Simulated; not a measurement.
```
CELL_PARAMETERS angstrom
3.95784 0.00086 -0.00312
-1.97977 3.42732 -0.00312
0.00898 0.01538 9.53830
ATOMIC_POSITIONS crystal
In 0.66685 0.33370 0.80520
In 0.33333 0.66685 0.19480
Se 0.00009 0.00027 0.00000
Se 0.66654 0.33340 0.33398
Se 0.33364 0.66715 0.66602
```

Space group P-3m1; a structure from a database of computed crystals, not necessarily the ambient phase; started from the database structure prototype, which need not be the ambient phase; computed pressure about −2 GPa in this cell.

All numbers below come from an electronic-structure code, DFT, LDA, plane waves, PAW.

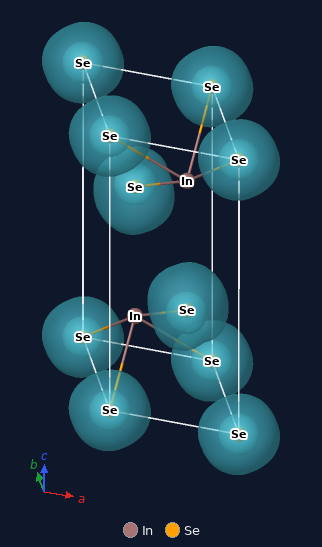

In$_{2}$Se$_{3}$. Isosurface of the ELF at 0.7 (cyan), seen at an oblique angle. Only the valence region is drawn (cores and ρ < 0.01 e/Å³ removed). Sticks mark near contacts.

Where are the electrons localised?

The ELF exceeds this value in three regions wrapped around Se (the valence shell of each), counted in one cell of 5 atoms. Regions shared between cells count once. Along the contacts the grid gives the following. In–Se (2.64 Å): the ELF is about 0.50 at the midpoint. In–Se (2.95 Å): the ELF is about 0.40 at the midpoint and 0.20 at its lowest between the atoms.

Timing: the LDA single point behind this (5 atoms in its input) needed 41 s (wall time) on 4 threads of Arm Neoverse V1, with a peak memory of 1.2 GiB. The command was `dft run input.yaml --threads 4 --pin off --max-ram 5529MiB --backend cpu --events-out ev --progress --plain --runs-dir out`. The host was shared with other jobs. The program was a development build.
